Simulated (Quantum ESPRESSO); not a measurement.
# AlN: 7 runs along one coordinate

System: AlN (F-43m, 2 atoms in the cell).
Method: Kohn-Sham DFT of a periodic cell, PBE with D3(BJ), PseudoDojo 0.4.1 SR PBE standard, no spin polarisation (Quantum ESPRESSO 7.5).

The 7 runs differ only in the geometry, by an even scaling of the cell at fixed fractional positions. The structure derives from a Materials Project entry.

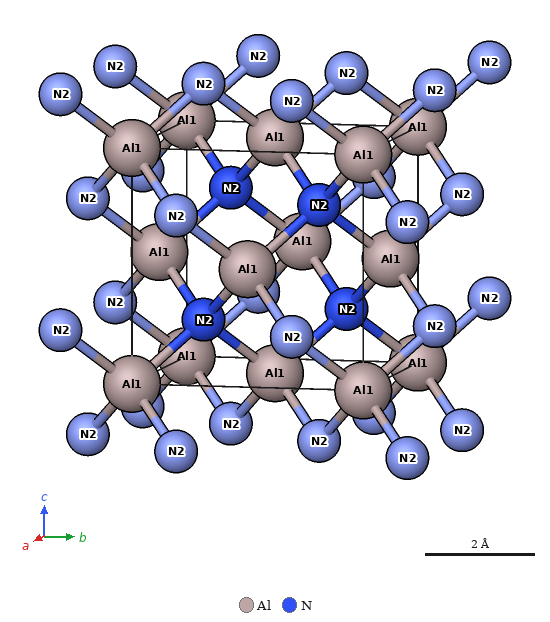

Figure 1. The structure of run 4 (ball-and-stick view of the cell 4 times as large as that of the calculation, set on its symmetry axes, seen slightly off an axis; neighbours outside the cell are drawn fainter; atoms are numbered from 1 in the order of the input).

## Input of run 4
```
&CONTROL
  calculation = 'scf'
  prefix = 'pwscf'
  outdir = './tmp'
  pseudo_dir = './pseudo'
  tprnfor = .true.
  tstress = .true.
  disk_io = 'nowf'
/
&SYSTEM
  ibrav = 0
  nat = 2
  ntyp = 2
  ecutwfc = 84
  nbnd = 9
  occupations = 'smearing'
  smearing = 'fd'
  degauss = 0.00367493
  vdw_corr = 'grimme-d3'
  dftd3_version = 4
/
&ELECTRONS
  conv_thr = 4d-10
  electron_maxstep = 120
  mixing_beta = 0.5
/
ATOMIC_SPECIES
Al    26.9815 Al.upf
N     14.0070 N.upf
CELL_PARAMETERS angstrom
   0.0000000000    2.1839935596    2.1839935596
   2.1839935596    0.0000000000    2.1839935596
   2.1839935596    2.1839935596    0.0000000000
ATOMIC_POSITIONS crystal
Al     0.0000000000    0.0000000000    0.0000000000
N      0.2500000000    0.2500000000    0.2500000000
K_POINTS automatic
10 10 10 0 0 0
```

Command:
```bash
OMP_NUM_THREADS=1 pw.x -in pw.in > pw.out
```

Lattice vectors (Å) and fractional positions of run 4:
```
   0.000000    2.183994    2.183994
   2.183994    0.000000    2.183994
   2.183994    2.183994    0.000000
Al  0.000000  0.000000  0.000000
N   0.250000  0.250000  0.250000
```

Run 2 differs from it as follows:
```diff
-   0.0000000000    2.1839935596    2.1839935596
-   2.1839935596    0.0000000000    2.1839935596
-   2.1839935596    2.1839935596    0.0000000000
+   0.0000000000    2.1544765148    2.1544765148
+   2.1544765148    0.0000000000    2.1544765148
+   2.1544765148    2.1544765148    0.0000000000
```

## Results, with one run withheld

```csv
run,volume per atom (Å³),"free energy per atom, from the lowest run given (meV)",pressure (GPa),gap on the mesh (eV)
1,9.792,29.32,14.96,3.35
2,10.001,?,?,?
3,10.209,3.73,5.03,3.33
4,10.417,0.00,0.75,3.32
5,10.626,1.57,−3.12,3.31
6,10.834,7.95,−6.64,3.30
7,11.042,18.67,−9.82,3.29
```

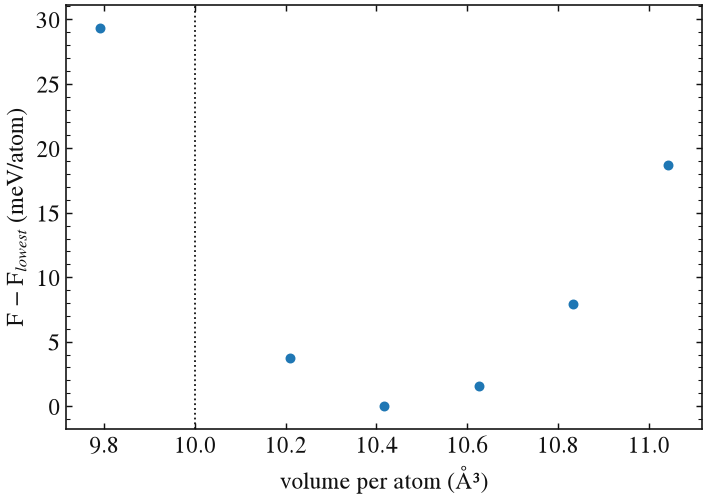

Figure 2. Free energy per atom of the runs given; the dotted line marks run 2.

Fit the runs given and predict run 2.

A cubic polynomial in V^(−2/3) (the Birch–Murnaghan form), fitted to the 6 runs given, misses them by under 0.01 meV per atom. With x = V^(−2/3) − 0.20891 Å⁻², it reads F = −0.079666 − 142.55 x + 3.3685e+05 x² − 1.2479e+05 x³ (meV per atom). At run 2 it gives 13.27 meV per atom, and the run itself gives 13.30. The slope of the fit gives a pressure −dF/dV of 9.74 GPa there, and the run prints 9.75 GPa. The fit has its minimum at 10.457 Å³ per atom, where V d²F/dV² gives 201 GPa: the bulk modulus at this level, since symmetry fixes the shape and the positions. The gap on the mesh goes, without turning, from 3.35 eV in run 1 to 3.29 eV in run 7; run 2 has 3.35 eV. These are gaps of this functional on this mesh, which can miss the band edges; they aren't the measured gap.

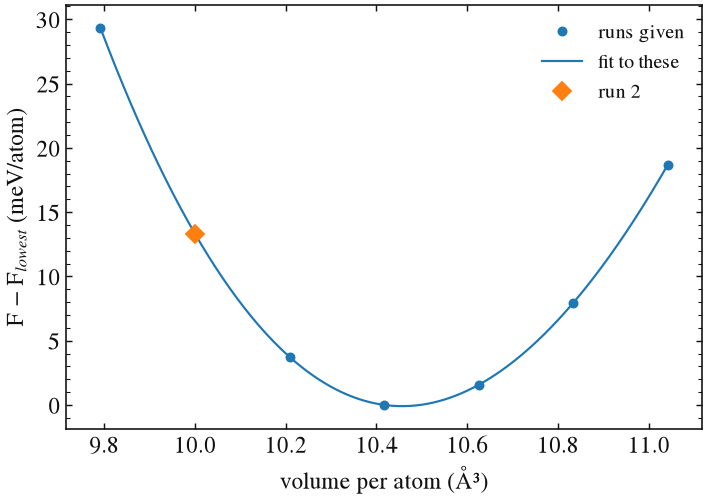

Figure 3. The fit and the withheld run.

## Some lines of the output (run 2)
```
[...]
     total energy              =     -25.44651164 Ry
     total energy              =     -25.60947614 Ry
     total energy              =     -25.61982811 Ry
     total energy              =     -25.62032759 Ry
     total energy              =     -25.62036388 Ry
     total energy              =     -25.62039174 Ry
     total energy              =     -25.62039462 Ry
     total energy              =     -25.62039510 Ry
     total energy              =     -25.62039513 Ry
     the Fermi energy is     9.2083 ev
!    total energy              =     -25.62039513 Ry
     The total energy is F=E-TS. E is the sum of the following terms:
     Computing stress (Cartesian axis) and pressure
          total   stress  (Ry/bohr**3)                   (kbar)     P=       97.47
```

Timing: 7 timed runs behind this (PBE+D3(BJ) single point; inputs of 2 atoms) took 11 to 13 s of wall time each (median 13 s), on one thread of Intel Xeon Platinum 8488C (Sapphire Rapids). The hosts were shared, so the times are rough.
